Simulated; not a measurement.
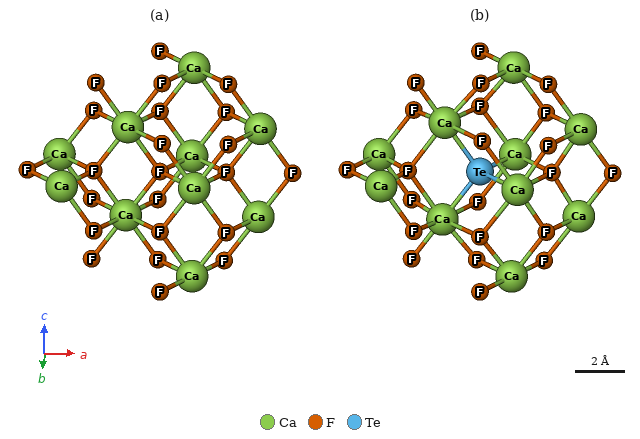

Left: perfect CaF$_{2}$. Right: the same region with one point defect, after relaxing the atoms in a supercell of 24 sites. Style: ball-and-stick. Shown: the atoms within 6.0 Å of one point, in a slice 5.0 Å thick across the line of sight, from a free direction.

Theory: DFT, PBE, plane-wave PAW, default files, scalar-relativistic. Set-up: plane-wave cutoff 420 eV; k-point mesh 3 × 3 × 3; occupations fermi dirac; smearing width 0.01 eV; no spin polarisation. A uniform background neutralises the charged cell. The axes drawn are those of the host's conventional cell.

Q: Which defect is it?

A: A fluorine atom is replaced by tellurium.

The charge state of the cell is −1.

Q: What does the relaxation do around it?

A: In the host the F atom has 4 Ca at 2.39 Å, 6 F at 2.76 Å; the Te atom ends with 4 Ca at 2.62 Å, 6 F at 2.99 Å. Of the host's atoms, a fluorine atom moves furthest from its site, by 0.23 Å. Relaxing the atoms from the host's sites lowers the energy by 3.73 eV.

Limits of the set-up: the periodic images lie only 7.8 Å apart, so the values are limited by the cell's size; the cell is charged, on a uniform background, and energies carry no finite-size correction.

The run behind this (24 atoms in its input) took 89 s of wall time on one thread of Intel Xeon Platinum 8488C (Sapphire Rapids). Launch command: `dft run input.yaml --threads 1 --pin off --max-ram 2560MiB --backend cpu --events-out ev --progress --plain --runs-dir out`. The machine was shared with other jobs. The program was a development build.
